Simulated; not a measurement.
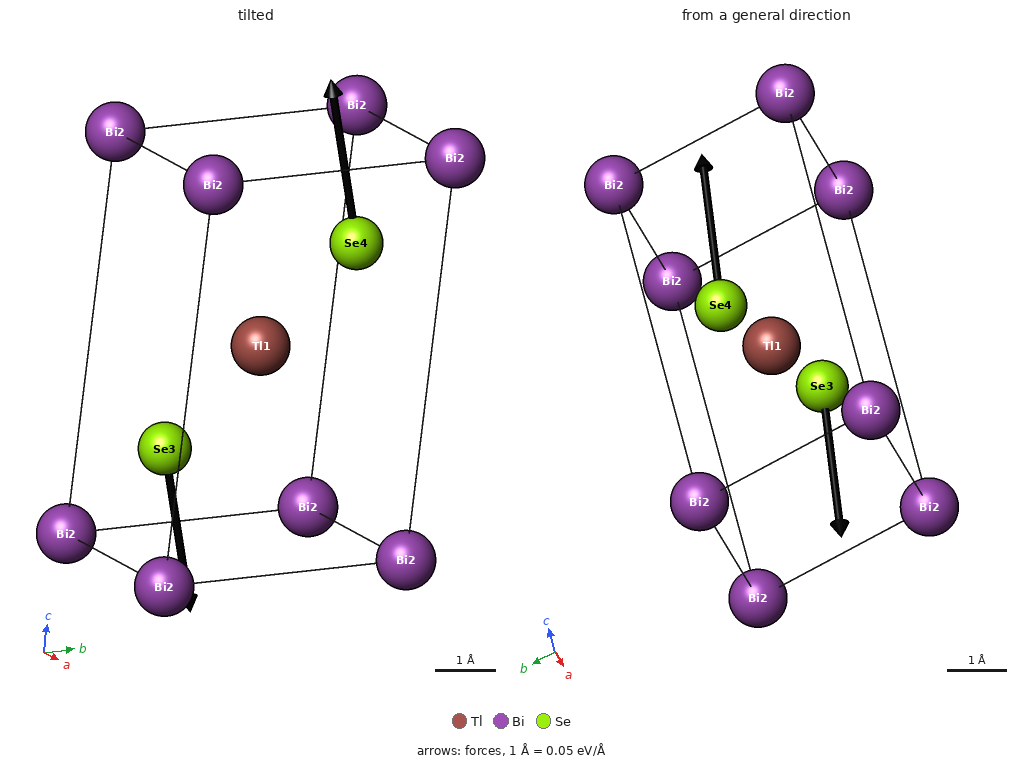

The structure above is drawn in spheres-only style and viewed slightly off an axis and from a general direction. Atoms at the boundary of the cell (the run's own, in a reduced setting) (the box) are drawn once for each face, edge or corner they touch. The arrows are the computed forces on the atoms.

System: TlBiSe2. Results below were computed with an electronic-structure code, DFT, HSE06, plane waves, PAW; the settings were a kinetic-energy cutoff of 420 eV, k-points about 0.30 Å⁻¹ apart, Fermi-Dirac smearing of 0.02 eV, no spin polarisation.

Q: Has this structure been optimised to equilibrium?

A: No. The atoms still feel forces of up to about 0.12 eV/Å, above a usual threshold of 0.01 to 0.03 eV/Å.

Q: Where does the largest force act?

A: Se3 and Se4, about 0.12 eV/Å.

The model was built from a structure listed in the Materials Project. The cell was then strained or its atoms displaced on purpose. It went into a calculation with the program.

The HSE06 single point behind this (4 atoms in its input) took 5 min on 4 threads of Arm Neoverse V1, with a peak memory of 3.4 GiB. The host was shared with other jobs. The program was a development build.
